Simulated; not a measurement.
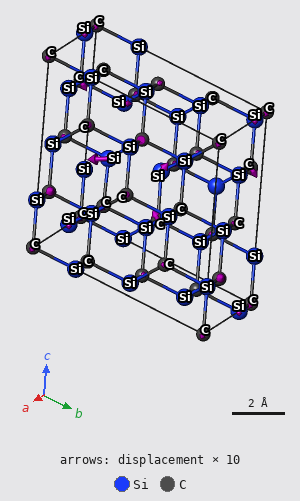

This is a relaxation of a defect cell of composition Si16C15. The starting structure is drawn; purple arrows show the displacements, magnified 10 times.

The picture is a ball-and-stick view of the cell of the calculation, seen slightly off an axis.

The calculation used DFT PBEsol, scalar-relativistic, plane waves, PAW. (plane-wave cutoff 420 eV; k-point mesh 2 × 2 × 2; occupations gaussian; smearing width 0.02 eV; mesh shifted by (0.5, 0.5, 0.5); collinear spin; atoms relaxed in a fixed cell; force threshold 0.03 eV/Å; at most 40 steps)

What happened in the run?

A Si atom moves most: 0.091 Å along [−2 −3 −2]. By element the largest moves are Si 0.091 Å, C 0.048 Å. The cell doesn't change. Among the contacts that change: C–Si 1.858 → 1.908 Å, C–Si 1.934 → 1.884 Å, C–Si 1.908 → 1.886 Å, C–Si 1.861 → 1.883 Å. Among the angles between lasting bonds that change: C–Si–C 111.6° → 108.8°, C–Si–C 108.3° → 110.8°, Si–C–Si 110.6° → 108.2°. After 3 geometry steps the energy has fallen by 0.108 eV per cell of the calculation. The largest force component goes from 1 to 0.026 eV/Å. The run took 32 s on 8 threads of Arm Neoverse V2, on a shared host, peak memory 1.4 GiB.

Limits of the set-up: the k-point mesh may be coarse for a cell with partly filled bands; the periodic images lie only 7.5 Å apart, so the values are limited by the cell's size.
